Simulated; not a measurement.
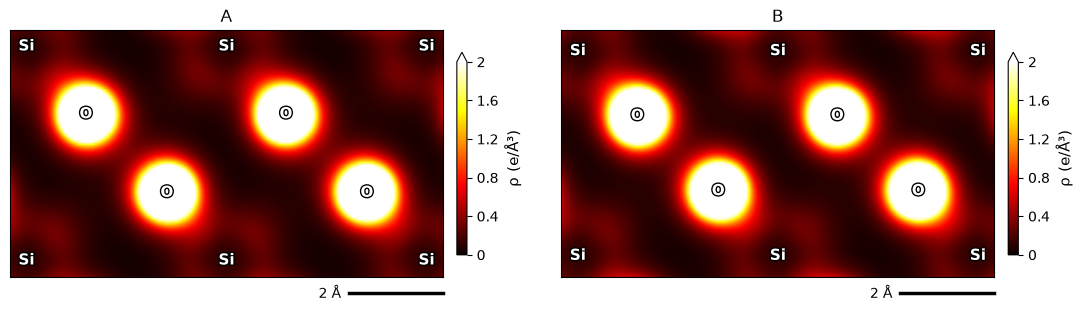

SiO₂. The valence electron density of two cells that differ in size and shape, on the (001) plane of each (indices in the axes of the calculation cell), at one length scale and on one colour scale; one has 8.2 and the other 8.6 Å³ an atom.

Space group Pnnm; a point of a scan over the structure, not its minimum; a cell that goes back to a database of computed crystals (as listed there, or changed since), not necessarily the ambient phase; PAW files of the earlier set (soft_1).

The calculation used an electronic-structure code, DFT PBE, scalar-relativistic, plane waves, PAW.

In a PAW calculation such maps are meaningful between the atoms, not at the nuclei.

The larger cell:

```cif
data_structure
_symmetry_space_group_name_H-M 'P 1'
_symmetry_Int_Tables_number 1
_cell_length_a 4.2359
_cell_length_b 4.5324
_cell_length_c 2.6898
_cell_angle_alpha 90.000
_cell_angle_beta 90.000
_cell_angle_gamma 90.000
_cell_volume 51.64
loop_
_atom_site_label
_atom_site_type_symbol
_atom_site_fract_x
_atom_site_fract_y
_atom_site_fract_z
_atom_site_occupancy
Si1 Si 0.50000 0.50000 0.50000 1
Si2 Si 0.00000 0.00000 0.00000 1
O1 O 0.70233 0.68370 0.00000 1
O2 O 0.20233 0.81630 0.50000 1
O3 O 0.29767 0.31630 0.00000 1
O4 O 0.79767 0.18370 0.50000 1
```

The smaller cell: a = 4.236 Å, b = 4.335 Å, c = 2.690 Å, α = 90.00°, β = 90.00°, γ = 90.00°.

**Which is the denser cell? Describe the effect of the change.**

Panel B is the smaller cell, by 4 % in volume. From the larger cell to the smaller, one Si–O contact goes from 1.91 to 1.86 Å, and the density at its midpoint from 0.68 to 0.75 e/Å³; the pressure goes from −16 to −6 GPa; the Kohn–Sham gap goes from 4.1 eV to 4.7 eV.

Cost: of two timed runs behind this (PBE single point; inputs of 6 atoms), the shorter needed 4 s of wall time and the longer 4.2 s, on 2 threads of AMD EPYC 7R43 (Zen 3). Launch command: `dft run input.yaml --threads 2 --pin off --max-ram 4096MiB --backend cpu --events-out ev --progress --plain --runs-dir out`. The hosts were shared with other jobs. The program was a development build.
